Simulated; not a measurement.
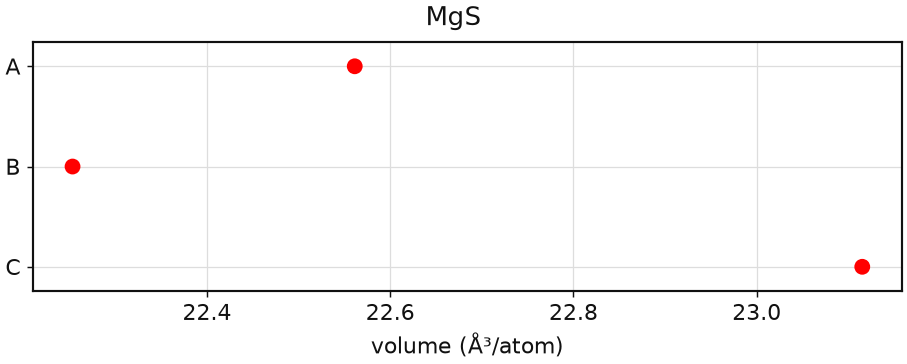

The picture above shows the volume by functional for MgS, space group F-43m (No. 216). The labels are replaced by letters. In alphabetical order the cases are: PBE; PBE+D3(BJ); PBEsol.

Structure:
```cif
data_structure
_symmetry_space_group_name_H-M 'P 1'
_symmetry_Int_Tables_number 1
_cell_length_a 4.0066
_cell_length_b 4.0066
_cell_length_c 4.0066
_cell_angle_alpha 60.000
_cell_angle_beta 60.000
_cell_angle_gamma 60.000
_cell_volume 45.48
loop_
_atom_site_label
_atom_site_type_symbol
_atom_site_fract_x
_atom_site_fract_y
_atom_site_fract_z
_atom_site_occupancy
Mg1 Mg 0.00000 0.00000 0.00000 1
S1 S 0.75000 0.75000 0.75000 1
```

Calculation: volume and cell lengths of one structure relaxed by several density functionals; plane waves with PAW datasets, Γ-centred k mesh. All runs: no spin polarisation.

```csv
setting,value
occupations,Gaussian
smearing width,0.02 eV
```

The space group named is that of the starting cell.

**Which letter stands for which functional?**

A: PBEsol (22.6 Å³/atom); B: PBE+D3(BJ) (22.3 Å³/atom); C: PBE (23.1 Å³/atom).

Wall times with 2 atoms in the input, where recorded: PBEsol cell relaxation, 11 s; PBE cell relaxation, 11 s; PBE+D3(BJ) cell relaxation, 11 s. They ran on one thread of Arm Neoverse N1. Each time covers all that its run computed. The hosts were shared, and the program was a development build.
